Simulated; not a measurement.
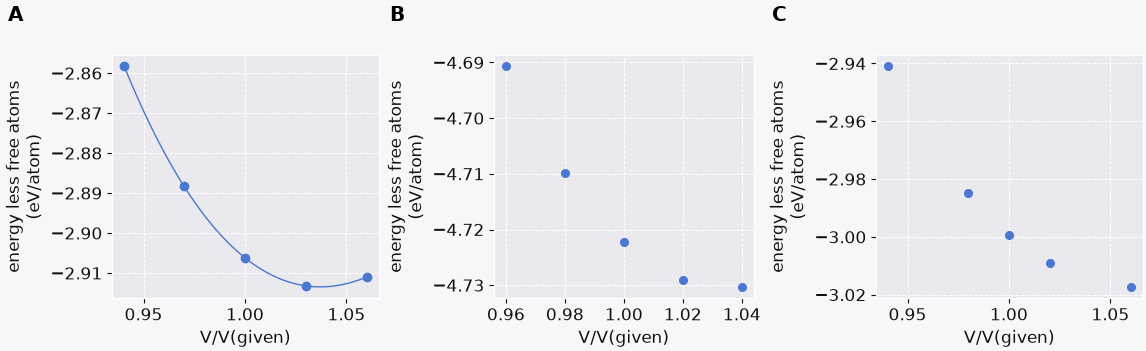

Each panel shows the energy less free atoms against V/V(given) for one of these solids: LaHg, Pm-3m (No. 221), 28.2 Å³/atom; LuAu, Pm-3m (No. 221), 21.4 Å³/atom; YHg, Pm-3m (No. 221), 25.0 Å³/atom.

Calculation: periodic Kohn-Sham DFT of a crystal at fixed atoms, scaled to the stated factor times the given cell; pressure positive in compression, energy less spherical unpolarised free atoms. Level: PBE, no spin-orbit coupling.

### Which panel belongs to which solid?

A is YHg (energy less free atoms from −2.9132 eV/atom to −2.8583 eV/atom, V0 25.89 Å³/atom, B0 65.6 GPa); B is LuAu (energy less free atoms from −4.7303 eV/atom to −4.6907 eV/atom); C is LaHg (energy less free atoms from −3.0173 eV/atom to −2.9410 eV/atom).

For LaHg, limits of the calculation: no spin-orbit coupling on heavy atoms; the volumes run don't bracket the minimum of the energy, so any equilibrium value is extrapolated.

For LuAu, limits of the calculation: no spin-orbit coupling on heavy atoms.

For YHg, limits of the calculation: no spin-orbit coupling on heavy atoms.

Cost: 15 timed runs behind this (inputs of 2 atoms) needed 22 to 54 s of wall time each (median 27 s), on one thread (processor not recorded). The program was a development build.
